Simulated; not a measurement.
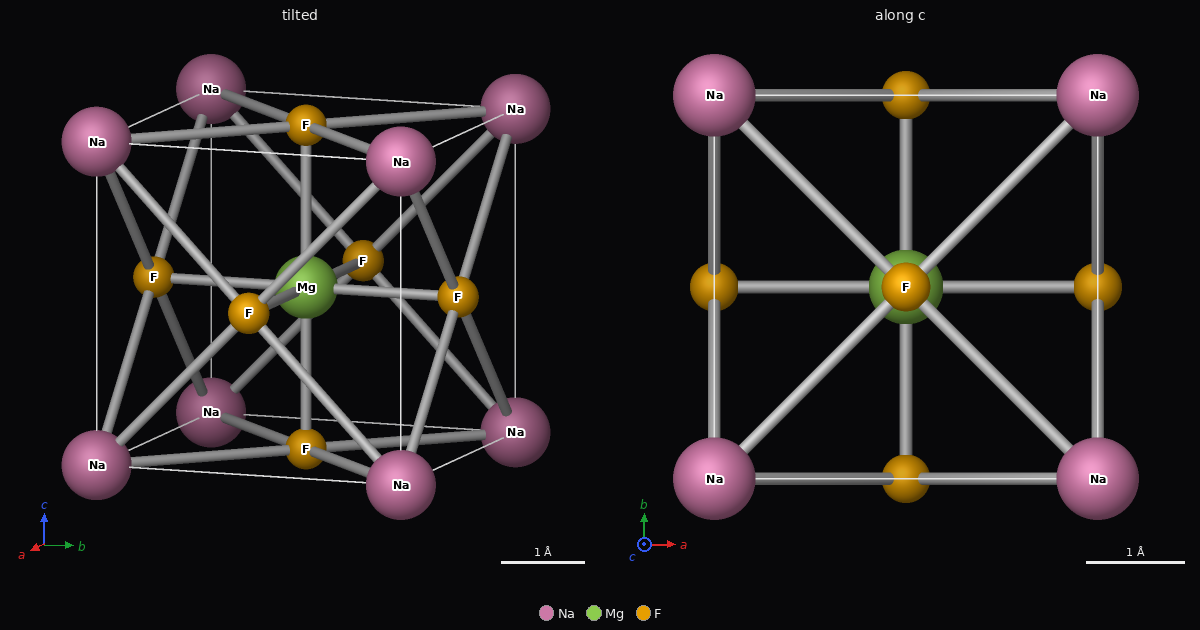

An orthographic ball-and-stick view of the structure, slightly off an axis and along the c axis. The outline marks the unit cell.

NaMgF$_{3}$, a = 3.95 Å, b = 3.95 Å, c = 3.99 Å, α = 90.00°, β = 90.00°, γ = 90.00°.

Level of theory and settings: unnamed code, DFT PBE, scalar-relativistic, plane waves, PAW, a basis cut at 420 eV, a 6×6×6 sampling of the Brillouin zone, Gaussian smearing of 0.05 eV, no spin polarisation.

### Is the electronic structure metallic or gapped?

An insulator at this level, with a gap of 5.88 eV on the k-mesh (the true edges may lie between mesh points, so the gap can be somewhat smaller).

### Which way would the volume go on relaxing?

The computed pressure is -0.4 GPa (stretched: it would shrink). The stress isn't hydrostatic: its largest component is 1.1 GPa in size.

It derives from a structure listed in the Materials Project. The cell was then strained or its atoms displaced on purpose. The program was used for an electronic-structure calculation on it.

Timing: the PBE single point behind this (5 atoms in its input) took 2.7 s of wall time on one thread (processor not recorded). The program was a development build.
